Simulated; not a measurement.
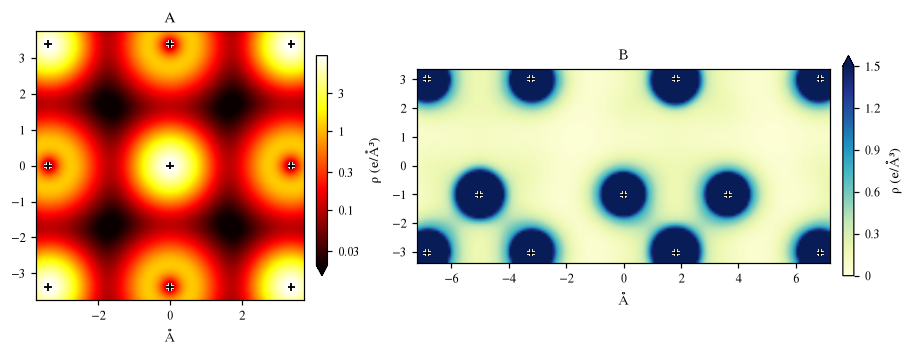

The valence pseudo-density of 2 systems, each on a plane through atoms (crosses mark nuclei in the plane).

The calculation used an electronic-structure code, DFT PBE+D3(BJ), scalar-relativistic, plane waves, PAW.

System 1: Te2Mo, the (110) plane of the conventional cell. Space group P6₃/mmc; computed without spin polarisation.

```
Te Mo
1.0
     3.49640    0.00000    0.00000
    -1.74820    3.02797    0.00000
     0.00000    0.00000   13.70084
Te Mo
4 2
Direct
  0.33333 0.66667 0.61734
  0.66667 0.33333 0.11734
  0.33333 0.66667 0.88266
  0.66667 0.33333 0.38266
  0.33333 0.66667 0.25000
  0.66667 0.33333 0.75000
```

System 2: TlBr, the (100) plane of the conventional cell. Space group Fm-3m; a structure from a database of computed crystals, not necessarily the ambient phase.

```
Tl Br
1.0
     6.77751    0.00000    0.00000
     0.00000    6.77751    0.00000
     0.00000    0.00000    6.77751
Tl Br
4 4
Direct
  0.00000 0.50000 0.50000
  0.00000 0.00000 0.00000
  0.50000 0.00000 0.50000
  0.50000 0.50000 0.00000
  0.00000 0.00000 0.50000
  0.00000 0.50000 0.00000
  0.50000 0.50000 0.50000
  0.50000 0.00000 0.00000
```

### Which map belongs to which system?

Panel A is system 2, TlBr: the plane holds Tl and Br. Tl–Br (3.39 Å): ρ at the midpoint is about 0.11 e/Å³. Panel B is system 1, Te2Mo: the plane holds Te and Mo. Te–Mo (2.72 Å): ρ is about 0.45 e/Å³ halfway.

Wall time of the runs: PBE+D3(BJ) single point (4 atoms), 8.6 s on one thread; PBE+D3(BJ) cell relaxation (6 atoms), 60 s on 2 threads. They ran on Arm Neoverse V1. Launch command of the longer: `dft run input.yaml --threads 2 --pin off --max-ram 5120MiB --backend cpu --events-out ev --progress --plain --runs-dir out`. The times give a sense of scale, and aren't a controlled comparison. The hosts were shared, so the times are rough. The program was a development build.
